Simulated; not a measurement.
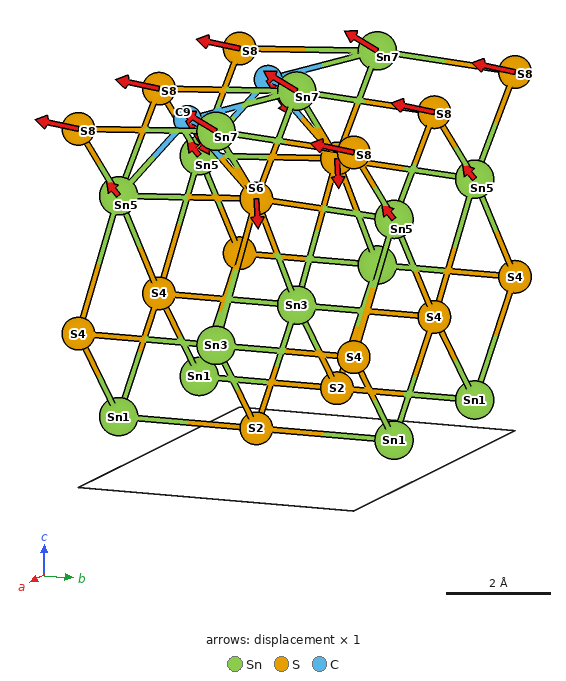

A constrained relaxation of a slab of composition Sn₄CS₄ (cut from the Fm-3m phase). The starting structure is drawn; red arrows show the displacements, at their true length.

Style: ball-and-stick. Shown: the 2 × 1 repeat of the cell, outlined in the plane, without the vacuum, slightly off an axis.

Case: C put at a hollow S-Sn site. The slab is the (1 1 0) face of SnS with C on it. 4 atoms are held fixed.

Level of theory: DFT PBEsol, scalar-relativistic, plane waves, PAW. Settings: plane-wave cutoff 420 eV; k-point mesh 7 × 5 × 1; occupations gaussian; smearing width 0.05 eV; collinear spin; dipole correction; atoms relaxed in a fixed cell; force threshold 0.03 eV/Å; at most 70 steps.

**What happened in the run?**

The energy falls by 2.566 eV per cell of the calculation in 10 geometry steps. The largest force component goes from 1.2 to 0.026 eV/Å. The largest move is that of S8, 0.93 Å within the plane. Largest moves by element: S 0.93 Å, C 0.82 Å, Sn 0.79 Å. The cell stays as it was. Near-neighbour distances that change, for instance: S8–C9 2.487 → 3.590 Å, S6–Sn7 2.661 → 3.446 Å, Sn3–S6 3.214 → 2.766 Å, Sn5–S6 2.875 → 3.264 Å. Among the angles between lasting bonds that change: S6–Sn5–C9 128.0° → 179.2°, S6–C9–Sn7 71.0° → 111.8°, S8–Sn7–C9 124.4° → 91.2°. The program noted that the starting moments weren't kept. Cost: 15 min on 2 threads of Arm Neoverse V2, with other jobs on the host, peak memory 1.1 GiB.

Limits of the set-up: the periodic images lie only 4.1 Å apart, so the values are limited by the cell's size.
